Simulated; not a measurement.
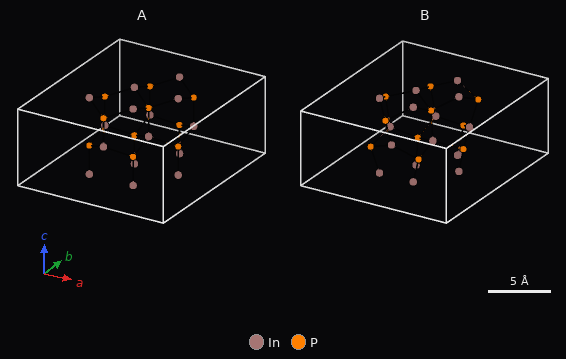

Two geometries of a wire of composition InP, drawn at one scale. One is the start of a relaxation, the other its converged end. The picture is a ball-and-stick view of the cell of the calculation, with the vacuum cut short, seen from a free direction.

Computed with DFT PBE, scalar-relativistic, plane waves, PAW. Settings: plane-wave cutoff 420 eV; k-point mesh 1 × 1 × 5; occupations gaussian; smearing width 0.05 eV; collinear spin; cell relaxed at fixed a, b, alpha, beta, gamma; force threshold 0.02 eV/Å; at most 45 steps.

### Which one is relaxed?

Structure B is the relaxed one. Case: wire along [0 0 1], 20 atoms a period. The largest moves relative to the layer's centre, 0.60 Å, are those of In atoms. By element the largest moves are In 0.60 Å, P 0.40 Å. Along the periodic axis the drawn cell goes c 6.905 → 6.736 Å (−2.5 %). Near-neighbour distances that change, for instance: In–P 2.578 → 2.693 Å, In–P 2.587 → 2.507 Å, In–P 2.587 → 2.541 Å, In–P 2.587 → 2.615 Å. Among the angles between lasting bonds that change: In–P–In 109.3° → 82.8°, P–In–P 109.3° → 131.6°, In–P–In 109.3° → 91.4°. Over 6 accepted moves (8 points after the start) the energy falls by 4.809 eV per cell of the calculation. The largest force component goes from 1.3 to 0.0092 eV/Å. The line search rejected the trial step at point 6 of the run, counted from 0. The SCF was repeated once at an unchanged geometry on a basis and grid sized afresh for the cell, which shifted the energy by 2.6 meV per cell of the calculation at most. The program noted that the starting moments weren't kept.

The PBE cell relaxation behind this (20 atoms in its input) took 15 min of wall time on 4 threads of Arm Neoverse V1, with a peak memory of 4.4 GiB. The command was `dft run input.yaml --threads 4 --pin off --max-ram 11264MiB --backend cpu --events-out ev --progress --plain --runs-dir out`. The host was shared, so the time is rough. The program was a development build.
